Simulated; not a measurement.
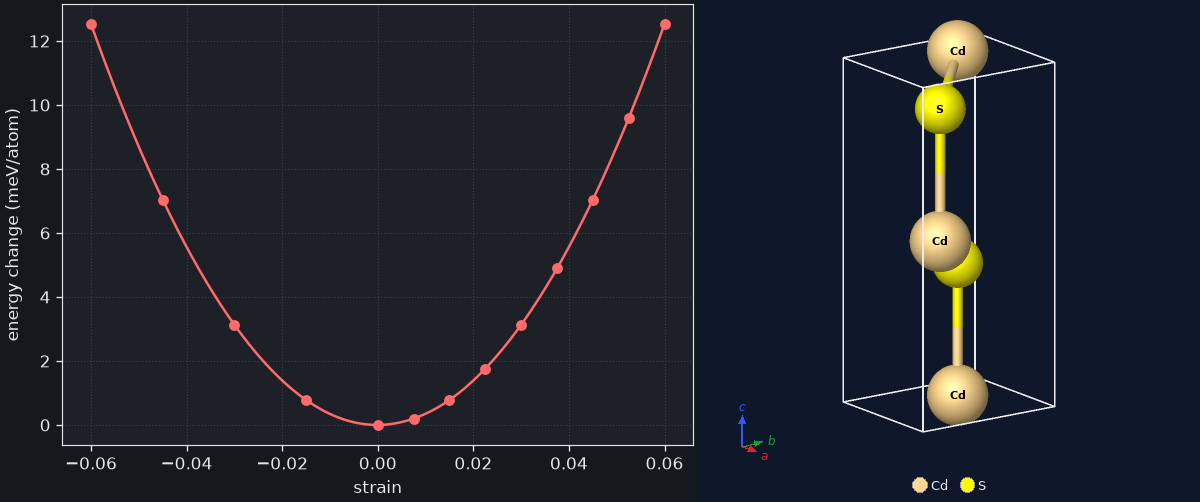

Plotted: energy change against strain for CdS, space group P6_3mc (No. 186). The cell is drawn beside the plot.

The given structure:
```
CELL_PARAMETERS angstrom
4.13480 0.00000 0.00000
-2.06740 3.58084 0.00000
0.00000 0.00000 6.74900
ATOMIC_POSITIONS crystal
Cd 0.33333 0.66667 0.00000
Cd 0.66667 0.33333 0.50000
S 0.33333 0.66667 0.38500
S 0.66667 0.33333 0.88500
```

How it was computed, with an electronic-structure code: homogeneous strain of a crystal along one Voigt pattern with engineering shear, fractional coordinates fixed, by plane-wave density functional theory with PAW datasets, free energies less that of the undisturbed cell, pressure positive in compression; scalar-relativistic. Level: PBE, no spin polarisation.

```
       setting                                                          value
   wave cutoff                                                         420 eV
        k mesh                                                        12×12×4
   occupations                                                       Gaussian
smearing width                                                        0.05 eV
       k shift                                         (0, 0, 0) (mesh steps)
         start                                                       as given
strain pattern  (0, 0, 0, 0, 0, 1) (xx yy zz yz xz xy with engineering shear)
```

The points at strain −0.045, −0.015, 0.03 and 0.06 follow from computed ones by symmetry.

From this curve and the settings, what does the calculation give for the tensile stress summed over the strain pattern, pressure and gap on the k mesh at the same points?

The tensile stress summed over the strain pattern rises from −2.578 GPa at strain −0.0600 to 2.578 GPa at 0.0600, and changes sign near 0.000. The pressure goes from 2.750 GPa at strain −0.0600 to 2.750 GPa at 0.0600, not monotonically, with a low of 2.526 GPa at 0.0000. The gap on the k mesh stays open and runs from 1.124 eV at strain −0.0600 to 1.124 eV at 0.0600, with its largest value, 1.226 eV, at 0.0000.

| strain | tensile stress summed over the strain pattern (GPa) | pressure (GPa) | gap on the k mesh (eV) |
| --- | --- | --- | --- |
| −0.0600 | −2.578 | 2.750 | 1.124 |
| −0.0450 | −1.932 | 2.652 | 1.152 |
| −0.0300 | −1.287 | 2.582 | 1.179 |
| −0.0150 | −0.643 | 2.540 | 1.203 |
| 0.0000 | 0.000 | 2.526 | 1.226 |
| 0.0075 | 0.322 | 2.529 | 1.215 |
| 0.0150 | 0.643 | 2.540 | 1.203 |
| 0.0225 | 0.965 | 2.557 | 1.191 |
| 0.0300 | 1.287 | 2.582 | 1.179 |
| 0.0375 | 1.609 | 2.613 | 1.166 |
| 0.0450 | 1.932 | 2.652 | 1.152 |
| 0.0525 | 2.255 | 2.698 | 1.138 |
| 0.0600 | 2.578 | 2.750 | 1.124 |

Keep in mind: reference crystal is not relaxed.

Time and hardware: 9 of the runs behind this (PBE single point; inputs of 4 atoms) took 12 to 56 s of wall time each (median 52 s), on one thread of Arm Neoverse V1. Launch command: `dft run input.yaml --threads 1 --pin off --max-ram 2560MiB --backend cpu --events-out ev --progress --plain --runs-dir out`. The hosts were shared with other jobs. The program was a development build.
